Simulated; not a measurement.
Structure data:

```
Rh
1.0
     2.57830    0.00000    0.00000
     0.00000    2.81072    0.00000
     0.00000    0.00000    3.97496
Rh
2
Cartesian
  0.0000 0.0000 0.0000
  1.2892 1.4054 1.9875
```

Characterise the structure given above.

The element is rhodium. The structure has Immm (No. 71) symmetry and a body-centred orthorhombic lattice. The cell holds two atoms. Rh is coordinated by twelve Rh in a distorted cuboctahedral arrangement at 2.58 to 2.81 Å. The bonds build a three-dimensional framework.

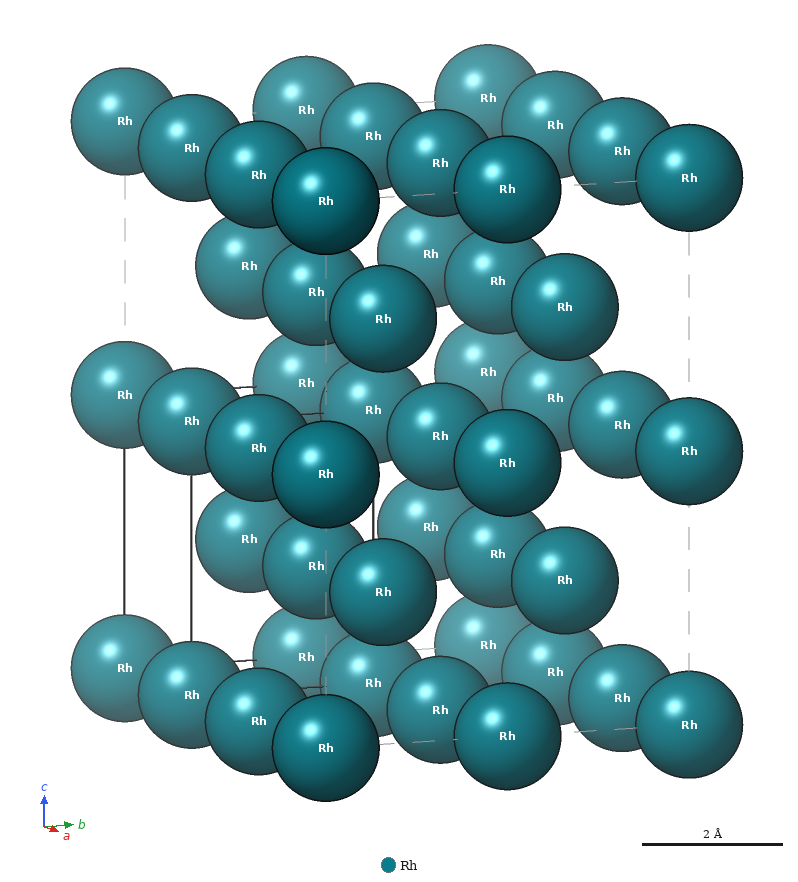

An orthographic spheres-only view of the structure, slightly off an axis. Shown are 3×2×2 repeats of the conventional unit cell, one of them outlined in solid lines.

The starting point was a structure based on an entry of the Materials Project. The cell was then strained or its atoms displaced on purpose. The program was used for an electronic-structure calculation on it.

At this level of theory the cell isn't at rest (stretched, at -19 GPa), so its distances can differ from those at equilibrium, the more so the softer the solid.

Run time: the LDA single point behind this (2 atoms in its input) took 2.9 s on 4 threads of Intel Xeon Platinum 8259CL (Skylake/Cascade Lake), with a peak memory of 0.52 GiB. The host was shared with other jobs. The program was a development build.
